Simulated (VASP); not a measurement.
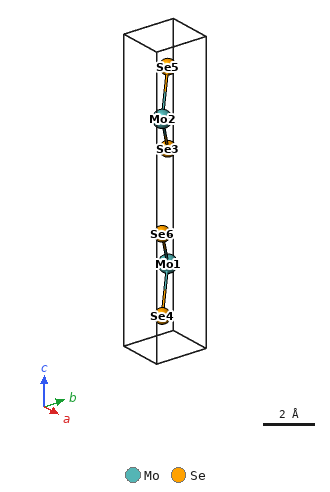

Figure 1. The input geometry (ball-and-stick view of the cell of the calculation, seen slightly off an axis; atoms are numbered from 1 in the order of the input).

## Run report: MoSe2, band-structure run (part 1 of 3)

MoSe2 (P6₃/mmc, 6 atoms in the cell), computed with Kohn-Sham DFT of a periodic cell, PBE, spin-orbit coupling, VASP PAW PBE potentials, recommended, no spin polarisation (VASP 6.6.1).

The structure derives from an entry of the Crystallography Open Database.

**OSZICAR**
```
N       E                     dE             d eps       ncg     rms          rms(c)
DAV:   1     0.464323023934E+03    0.46432E+03   -0.28271E+04  3576   0.143E+03
DAV:   2    -0.138888673043E+02   -0.47821E+03   -0.46141E+03  3924   0.368E+02
DAV:   3    -0.413882476098E+02   -0.27499E+02   -0.26822E+02  3904   0.788E+01
DAV:   4    -0.420180920836E+02   -0.62984E+00   -0.62416E+00  3892   0.111E+01
DAV:   5    -0.420271035483E+02   -0.90115E-02   -0.89951E-02  3796   0.130E+00    0.253E+01
DAV:   6    -0.408225377581E+02    0.12046E+01   -0.84073E+00  3444   0.188E+01    0.758E+00
DAV:   7    -0.404687271839E+02    0.35381E+00   -0.51445E+00  3356   0.135E+01    0.660E+00
DAV:   8    -0.400908840042E+02    0.37784E+00   -0.72349E-01  3364   0.571E+00    0.198E+00
DAV:   9    -0.400943692827E+02   -0.34853E-02   -0.12772E-01  3588   0.177E+00    0.968E-01
DAV:  10    -0.400899372293E+02    0.44321E-02   -0.10478E-02  3372   0.710E-01    0.343E-01
[... 95 further cycles ...]
DAV:   9    -0.124883889193E+05   -0.26666E-06     2420
       N       E                     dE             ncg
DAV:   1     0.108149752836E+05   -0.34446E+05     2832
DAV:   2     0.262871468197E+04   -0.81863E+04     2860
DAV:   3     0.212127959222E+04   -0.50744E+03     3072
DAV:   4     0.210838704603E+04   -0.12893E+02     2984
DAV:   5     0.210815219124E+04   -0.23485E+00     3032
DAV:   6     0.210814678925E+04   -0.54020E-02     3000
DAV:   7     0.210814659992E+04   -0.18932E-03     2856
DAV:   8     0.210814659261E+04   -0.73101E-05     2344
DAV:   9     0.210814659224E+04   -0.37615E-06     2100
```

**Parts of OUTCAR**
```
SYSTEM = MoSe2
   EDIFF = 1E-6
   ENCUT = 520
   GGA = PE
   ISIF = 2
   ISMEAR = 0
   LASPH = .True.
   LNONCOLLINEAR = .True.
   LORBIT = 11
   LREAL = .False.
   LSORBIT = .True.
   NELM = 80
   PREC = Accurate

 ion  position               nearest neighbor table
   1  0.333  0.667  0.250-   4 2.53   6 2.53   4 2.53   6 2.53   4 2.53   6 2.53
   2  0.667  0.333  0.750-   3 2.53   5 2.53   3 2.53   5 2.53   3 2.53   5 2.53
   3  0.333  0.667  0.618-   2 2.53   2 2.53   2 2.53
   4  0.667  0.333  0.118-   1 2.53   1 2.53   1 2.53
   5  0.333  0.667  0.882-   2 2.53   2 2.53   2 2.53
   6  0.667  0.333  0.382-   1 2.53   1 2.53   1 2.53

  LATTYP: Found a hexagonal cell.
 ALAT       =     3.2786626285
 C/A-ratio  =     3.8811591905

  Lattice vectors:

 A1 = (   3.2786626285,   0.0000000000,   0.0000000000)
 A2 = (  -1.6393313142,   2.8394051267,   0.0000000000)
 A3 = (   0.0000000000,   0.0000000000,  12.7250115930)

Analysis of symmetry for initial positions (statically):
=====================================================================
 Subroutine PRICEL returns:
 Original cell was already a primitive cell.

 Routine SETGRP: Setting up the symmetry group for a
 hexagonal supercell.

 Subroutine GETGRP returns: Found 24 space group operations
 (whereof 12 operations were pure point group operations)
 out of a pool of 24 trial point group operations.

The static configuration has the point symmetry D_3d.
 The point group associated with its full space group is D_6h.

Analysis of symmetry for dynamics (positions and initial velocities):
=====================================================================
 Subroutine PRICEL returns:
 Original cell was already a primitive cell.

 Routine SETGRP: Setting up the symmetry group for a
 hexagonal supercell.

 Subroutine GETGRP returns: Found 24 space group operations
 (whereof 12 operations were pure point group operations)
 out of a pool of 24 trial point group operations.

The dynamic configuration has the point symmetry D_3d.
 The point group associated with its full space group is D_6h.

Analysis of structural, dynamic, and magnetic symmetry:
=====================================================================
 Subroutine PRICEL returns:
 Original cell was already a primitive cell.

 Routine SETGRP: Setting up the symmetry group for a
 hexagonal supercell.

 Subroutine GETGRP returns: Found 24 space group operations
 (whereof 12 operations were pure point group operations)
 out of a pool of 24 trial point group operations.

The overall configuration has the point symmetry D_3d.
 The point group associated with its full space group is D_6h.

 Subroutine INISYM returns: Found 24 space group operations
 (whereof 12 operations are pure point group operations),
 and found     1 'primitive' translations

----------------------------------------------------------------------------------------

                                     Primitive cell

  volume of cell :     118.4629

  direct lattice vectors                    reciprocal lattice vectors
     3.278662628  0.000000000  0.000000000     0.305002409  0.176093223  0.000000000
    -1.639331314  2.839405127  0.000000000     0.000000000  0.352186446  0.000000000
     0.000000000  0.000000000 12.725011593     0.000000000  0.000000000  0.078585390

  length of vectors
     3.278662628  3.278662628 12.725011593     0.352186446  0.352186446  0.078585390

  position of ions in fractional coordinates (direct lattice)
     0.333333333  0.666666667  0.250000000
     0.666666667  0.333333333  0.750000000
     0.333333333  0.666666667  0.618330979
     0.666666667  0.333333333  0.118330979
     0.333333333  0.666666667  0.881669021
     0.666666667  0.333333333  0.381669021

  ion indices of the primitive-cell ions
   primitive index   ion index
                 1           1
                 2           2
                 3           3
                 4           4
                 5           5
                 6           6

----------------------------------------------------------------------------------------

 KPOINTS: k-points

Automatic generation of k-mesh.
 Grid dimensions read from file:
 generate k-points for:    9    9    2

 Generating k-lattice:

  Cartesian coordinates                     Fractional coordinates (reciprocal lattice)
     0.033889157  0.019565914  0.000000000     0.111111111  0.000000000  0.000000000
     0.000000000  0.039131827  0.000000000     0.000000000  0.111111111  0.000000000
     0.000000000  0.000000000  0.039292695     0.000000000  0.000000000  0.500000000

  Length of vectors
     0.039131827  0.039131827  0.039292695

  Shift w.r.t. Gamma in fractional coordinates (k-lattice)
     0.000000000  0.000000000  0.000000000

 Subroutine IBZKPT returns following result:
 ===========================================

 Found     24 irreducible k-points:

 Following reciprocal coordinates:
            Coordinates               Weight
  0.000000  0.000000  0.000000      1.000000
  0.111111 -0.000000  0.000000      6.000000
  0.222222  0.000000  0.000000      6.000000
  0.333333  0.000000  0.000000      6.000000
  0.444444  0.000000  0.000000      6.000000
  0.111111  0.111111  0.000000      6.000000
  0.222222  0.111111  0.000000     12.000000
  0.333333  0.111111  0.000000     12.000000
  0.444444  0.111111  0.000000      6.000000
  0.222222  0.222222  0.000000      6.000000
  0.333333  0.222222  0.000000     12.000000
  0.333333  0.333333  0.000000      2.000000
  0.000000  0.000000  0.500000      1.000000
  0.111111 -0.000000  0.500000      6.000000
  0.222222  0.000000  0.500000      6.000000
  0.333333  0.000000  0.500000      6.000000
  0.444444  0.000000  0.500000      6.000000
  0.111111  0.111111  0.500000      6.000000
  0.222222  0.111111  0.500000     12.000000
  0.333333  0.111111  0.500000     12.000000
  0.444444  0.111111  0.500000      6.000000
  0.222222  0.222222  0.500000      6.000000
  0.333333  0.222222  0.500000     12.000000
  0.333333  0.333333  0.500000      2.000000
   k-points           NKPTS =     24   k-points in BZ     NKDIM =     24   number of bands    NBANDS=     68
   number of dos      NEDOS =    301   number of ions     NIONS =      6
   total plane-waves  NPLWV =  55296
   dimension x,y,z NGX =    24 NGY =   24 NGZ =   96
   dimension x,y,z NGXF=    48 NGYF=   48 NGZF=  192
   ions per type =               2   4
   NGX,Y,Z   is equivalent  to a cutoff of  12.17, 12.17, 12.54 a.u.
   NGXF,Y,Z  is equivalent  to a cutoff of  24.34, 24.34, 25.08 a.u.
 SYSTEM =  MoSe2
   PREC   = accura    normal or accurate (medium, high low for compatibility)
   ISTART =      0    job   : 0-new  1-cont  2-samecut
   ICHARG =      2    charge: 1-file 2-atom 10-const
   ISPIN  =      1    spin polarized calculation?
   LNONCOLLINEAR =      T non collinear calculations
   LSORBIT =      T    spin-orbit coupling
   LASPH  =      T    aspherical Exc in radial PAW
   ENCUT  =  520.0 eV  38.22 Ry    6.18 a.u.   6.10  6.10 23.66*2*pi/ulx,y,z
   NELM   =     80;   NELMIN=  2; NELMDL= -5     # of ELM steps
   EDIFF  = 0.1E-05   stopping-criterion for ELM
   LREAL  =      F    real-space projection
   EDIFFG = 0.1E-04   stopping-criterion for IOM
   NSW    =      0    number of steps for IOM
   IBRION =     -1    ionic relax: 0-MD 1-quasi-New 2-CG
   NFREE  =      0    steps in history (QN), initial steepest desc. (CG)
   ISIF   =      2    stress and relaxation
   ISYM   =      2    0-nonsym 1-usesym 2-fastsym
   POTIM  = 0.5000    time-step for ionic-motion
   TEBEG  =    0.0;   TEEND  =   0.0 temperature during run
   PSTRESS=    0.0 pullay stress
   NELECT =      52.0000    total number of electrons
   NUPDOWN=      -1.0000    fix difference up-down
   EMIN   =  10.00;   EMAX   =-10.00  energy-range for DOS
   EFERMI =   0.00;   METHOD = LEGACY
   ISMEAR =     0;   SIGMA  =   0.03  broadening in eV -4-tet -1-fermi 0-gaus
   EFERMI_NEDOS =   21; number of points for ismear=-14 and -15
   IALGO  =     38    algorithm
   IMIX   =      4    mixing-type and parameters
     AMIX     =   0.40;   BMIX     =  1.00
     AMIX_MAG =   1.60;   BMIX_MAG =  1.00
  volume/ion in A,a.u.               =      19.74       133.24
  Fermi-wavevector in a.u.,A,eV,Ry     =   1.244176  2.351152 21.061467  1.547974
  Thomas-Fermi vector in A             =   2.378454
   LORBIT       =     11    0 simple, 1 ext, 2 COOP (PROOUT), +10 PAW based schemes
   GGA     = PE    functional components
   LHFCALC =     F    Hartree Fock is set to
   AEXX    =    0.0000 exact exchange contribution
   IVDW    =     0    specifies the selected vdW correction
   LEPSILON=     F    determine dielectric tensor
   LRPA    =     F    only Hartree local field effects (RPA)
 Gauss-broadening in eV      SIGMA  =   0.03
  energy-cutoff  :      520.00
  volume of cell :      118.46
 maximum number of plane-waves:      6456
   NGX = 13   NGY = 13   NGZ = 47

 number of electron      52.0000005 magnetization      -0.0000000     -0.0000000      0.0000000

 number of electron      52.0000005 magnetization       0.0000000      0.0000000      0.0000000

 number of electron      52.0000005 magnetization       0.0000000     -0.0000000      0.0000000

 Free energy of the ion-electron system (eV)
  ---------------------------------------------------
  ext. energy  EPLUGINS =         0.00000000
  ---------------------------------------------------
  free energy    TOTEN  =       -40.09003624 eV

  energy without entropy =      -40.09003624  energy(sigma->0) =      -40.09003624

 E-fermi :   6.9396     XC(G=0): -10.8316     alpha+bet :-12.5251

 val. band max:        6.7387444417   @ k =   0.0000   0.0000   0.0000
 cond. band min:       7.5716099605   @ k =   0.2222   0.1111   0.0000
 fundamental gap:      0.8328655188
 Fermi energy:         6.9396187228

 k-point     1 :       0.0000    0.0000    0.0000
  band No.  band energies     occupation
      1     -54.4776      1.00000
      2     -54.4776      1.00000
      3     -54.4776      1.00000
      4     -54.4776      1.00000
      5     -30.1544      1.00000
      6     -30.1544      1.00000
      7     -30.1543      1.00000
      8     -30.1543      1.00000
      9     -27.7900      1.00000
     10     -27.7900      1.00000
     11     -27.7900      1.00000
     12     -27.7900      1.00000
     13     -27.6496      1.00000
     14     -27.6496      1.00000
     15     -27.6496      1.00000
     16     -27.6496      1.00000
     17      -8.2087      1.00000
     18      -8.2087      1.00000
     19      -7.8337      1.00000
     20      -7.8337      1.00000
     21      -7.3005      1.00000
     22      -7.3005      1.00000
     23      -6.7483      1.00000
     24      -6.7483      1.00000
     25       0.1175      1.00000
     26       0.1175      1.00000
     27       1.4392      1.00000
     28       1.4392      1.00000
     29       3.1395      1.00000
     30       3.1395      1.00000
     31       4.1970      1.00000
     32       4.1970      1.00000
     33       4.2112      1.00000
     34       4.2112      1.00000
     35       4.2140      1.00000
     36       4.2140      1.00000
     37       4.2158      1.00000
     38       4.2158      1.00000
     39       5.0600      1.00000
     40       5.0600      1.00000
     41       5.1402      1.00000
     42       5.1402      1.00000
     43       5.2721      1.00000
     44       5.2721      1.00000
     45       5.3331      1.00000
     46       5.3331      1.00000
     47       5.5618      1.00000
     48       5.5618      1.00000
     49       6.0454      1.00000
     50       6.0454      1.00000
     51       6.7387      1.00000
     52       6.7387      1.00000
     53       9.0473      0.00000
     54       9.0473      0.00000
     55       9.1339      0.00000
     56       9.1339      0.00000
     57       9.2204      0.00000
     58       9.2204      0.00000
     59       9.3046      0.00000
     60       9.3046      0.00000
     61       9.4024      0.00000
     62       9.4024      0.00000
     63       9.4380      0.00000
     64       9.4380      0.00000

 k-point     2 :       0.1111   -0.0000    0.0000
  band No.  band energies     occupation
      1     -54.4747      1.00000
      2     -54.4747      1.00000
      3     -54.4747      1.00000
      4     -54.4747      1.00000
      5     -30.1629      1.00000
      6     -30.1629      1.00000
      7     -30.1629      1.00000
      8     -30.1629      1.00000
      9     -27.7937      1.00000
     10     -27.7937      1.00000
     11     -27.7936      1.00000
     12     -27.7936      1.00000
     13     -27.6709      1.00000
     14     -27.6709      1.00000
     15     -27.6709      1.00000
     16     -27.6709      1.00000
     17      -8.0341      1.00000
     18      -8.0341      1.00000
     19      -7.6641      1.00000
     20      -7.6641      1.00000
     21      -7.1925      1.00000
     22      -7.1925      1.00000
     23      -6.6640      1.00000
     24      -6.6640      1.00000
     25       0.3289      1.00000
     26       0.3289      1.00000
     27       1.6450      1.00000
     28       1.6450      1.00000
     29       2.9578      1.00000
     30       2.9578      1.00000
     31       3.7535      1.00000
     32       3.7535      1.00000
     33       3.7987      1.00000
     34       3.7987      1.00000
     35       4.3564      1.00000
     36       4.3564      1.00000
     37       4.3916      1.00000
     38       4.3916      1.00000
     39       4.5341      1.00000
     40       4.5341      1.00000
     41       4.8977      1.00000
     42       4.8977      1.00000
     43       4.9532      1.00000
     44       4.9532      1.00000
     45       5.2238      1.00000
     46       5.2238      1.00000
     47       5.5832      1.00000
     48       5.5832      1.00000
     49       6.1591      1.00000
     50       6.1591      1.00000
     51       6.4217      1.00000
     52       6.4217      1.00000
     53       8.7794      0.00000
     54       8.7794      0.00000
     55       8.8297      0.00000
     56       8.8297      0.00000
     57       8.9287      0.00000
     58       8.9287      0.00000
     59       8.9707      0.00000
     60       8.9707      0.00000
     61       9.1168      0.00000
     62       9.1168      0.00000
     63       9.3718      0.00000
     64       9.3718      0.00000
```

Timing: the PBE band structure with spin-orbit coupling behind this (6 atoms in its input) took 10 min (wall time) on 4 MPI ranks of Intel Xeon Platinum 8559C (Emerald Rapids). Command: `mpirun -np 4 vasp_ncl > vasp.out`. The host was shared with other jobs.
